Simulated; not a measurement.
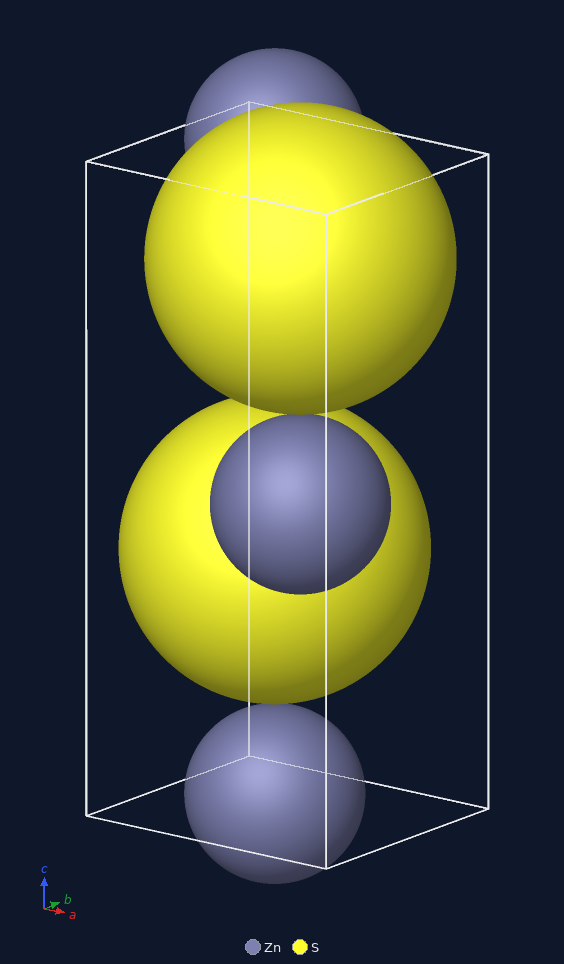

Crystal structure, space-filling style, seen slightly off an axis. The edges of the conventional unit cell are marked.

ZnS, space group P6_3mc (No. 186), a = 3.89 Å, b = 3.89 Å, c = 6.37 Å, α = 90.00°, β = 90.00°, γ = 120.00°.

Method used: DFT PBE, scalar-relativistic, plane waves, PAW. It ran with a kinetic-energy cutoff of 420 eV, a 12×12×6 grid in reciprocal space, Gaussian smearing of 0.02 eV, no spin polarisation.

Question: Is the electronic structure metallic or gapped?

Answer: A semiconductor at this level, with a gap of 1.94 eV on the k-mesh (the true edges may lie between mesh points, so the gap can be somewhat smaller).

Origin of the cell: a structure listed in the Materials Project. It was relaxed with DFT PBE, scalar-relativistic, plane waves, PAW under a constraint or pressure on the cell, so some stress remains.

Time and hardware: the run behind this (4 atoms in its input) took 27 s of wall time on one thread of Intel Xeon 6975P-C (Granite Rapids), with a peak memory of 0.48 GiB. The host was shared, and the program was a development build.
